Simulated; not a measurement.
Te2Mo (space group P-6m2, No. 187). Coordinates: the geometry relaxed with DFT PBE+D3(BJ), scalar-relativistic, plane waves, PAW.

```
CELL_PARAMETERS angstrom
3.49518 0.00000 0.00000
-1.74759 3.02691 0.00000
0.00000 0.00000 7.62398
ATOMIC_POSITIONS crystal
Te 0.33333 0.66667 0.76140
Te 0.33333 0.66667 0.23860
Mo 0.00000 0.00000 0.00000
```

Bonds are taken as Mo–Te below 3.1 Å. Simplification: prune 0- and 1-connected atoms, fold 2-connected ones into links.

What net does this leave?

The result is a binodal (3,6)-connected, two-periodic (layers) net: Te is a 3-connected node; Mo is a 6-connected node, in the ratio 2:1. It is the net of the trigonal-prismatic layers of 2H-MoS2. The layers lie parallel to (001).

| node | links | point symbol | coordination sequence |
| --- | --- | --- | --- |
| Te | 3 | 4³ | 3 13 9 24 15 36 |
| Mo | 6 | 4³·6¹² | 6 6 18 12 30 18 |

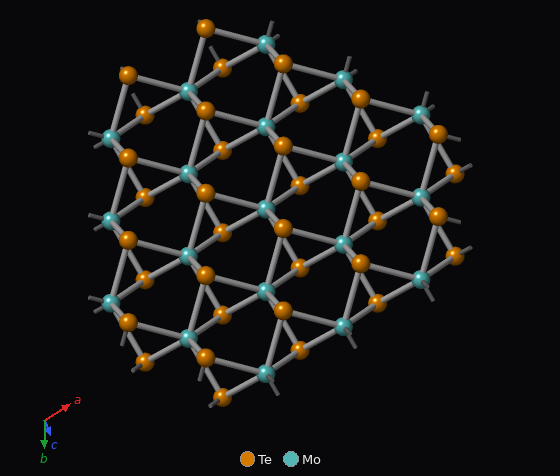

Nodes are coloured by element. One layer is drawn. Short stubs are edges that leave the cut-out.

Run time: a run of the PBE+D3(BJ) cell relaxation behind this (3 atoms in its input) took 42 s of wall time on one thread of Arm Neoverse V2. The command was `dft run input.yaml --threads 1 --pin off --max-ram 2560MiB --backend cpu --events-out ev --progress --plain --runs-dir out`. The host was shared, and the program was a development build.
